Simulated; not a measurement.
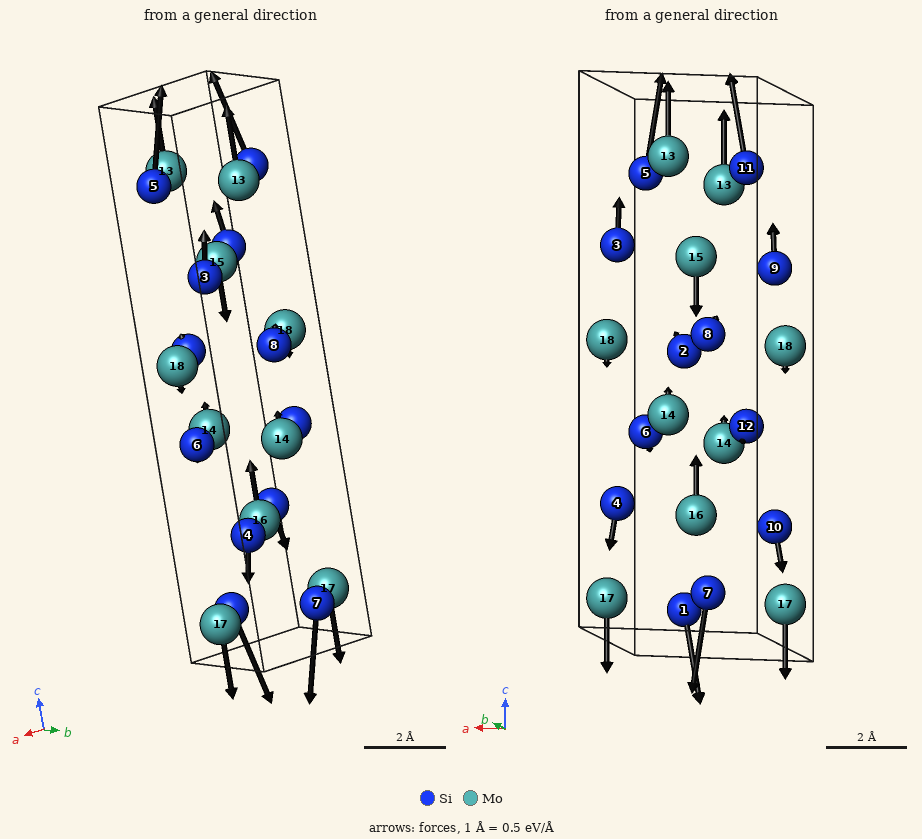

Shown here is a spheres-only view of the crystal, taken from two general directions. The simulation cell is outlined; an atom on or near a face, edge or corner is repeated at each equivalent position. The arrows are the computed forces on the atoms.

System: Si2Mo. The numbers come from an electronic-structure code, DFT PBEsol, scalar-relativistic, plane waves, PAW, using a basis cut at 420 eV, a 10×10×3 grid in reciprocal space, Gaussian smearing of 0.15 eV, no spin polarisation.

Would an optimiser stop at this geometry?

No. The atoms still feel forces of up to about 1.1 eV/Å, far above a usual threshold of 0.01 to 0.03 eV/Å.

Where does the largest force act?

Si1, Si5, Si7 and Si11, about 1.1 eV/Å.

Provenance: a structure listed in the Materials Project. The crystal was then opened or pressed together across a cut. It was run through an electronic-structure code as a DFT input.

The PBEsol single point behind this (18 atoms in its input) took 66 s of wall time on 2 threads of Arm Neoverse V1, with a peak memory of 1.2 GiB. The host was shared, so the time is rough. The program was a development build.
